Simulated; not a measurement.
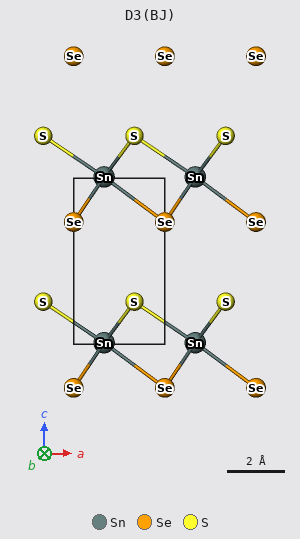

A crystal of SnSeS (set up in P3m1), relaxed (cell and atoms) with several dispersion corrections. The picture shows the result with D3(BJ). A ball-and-stick model of the cell of the calculation, repeated 2 × 1 × 2 with one cell outlined, seen along the b axis.

Computed with an electronic-structure code: PBE, built-in PAW. Set-up: plane-wave cutoff 420 eV; k-point mesh 8 × 8 × 4; occupations fermi-dirac; smearing width 0.05 eV; no spin polarisation; cell and atoms relaxed; force threshold 0.01 eV/Å.

| dispersion correction | volume (Å³/atom) | a (Å) | c (Å) |
| --- | --- | --- | --- |
| D3(BJ) | 24.053 | 3.754 | 5.912 |
| D4 | ? | ? | ? |
| D3(BJ)-ATM | 24.273 | 3.757 | 5.956 |
| none | 28.627 | 3.789 | 6.909 |

Fill in the missing row.

With D4 the volume is the smallest of the series, below D3(BJ) (24.053). The calculation gives 24.013 Å³/atom (a = 3.753 Å, c = 5.906 Å). In order of volume: D4 < D3(BJ) < D3(BJ)-ATM < none; the spread is 19.2 %.

Whether another phase lies lower wasn't checked.

Limits of the set-up: without a dispersion correction the spacing of layers or molecules that only dispersion holds together is unreliable.

Run times: 4 timed runs behind this (inputs of 3 atoms) needed 8.8 to 9.6 s of wall time each, on 2 threads of AMD EPYC 9R45 (Zen 5). Of these: PBE+D3(BJ) cell relaxation, 9.5 s; PBE+D4 cell relaxation, 9.5 s; PBE cell relaxation, 9.6 s. The times give a sense of scale, and aren't a controlled comparison. The hosts were shared with other jobs. The program was a development build.
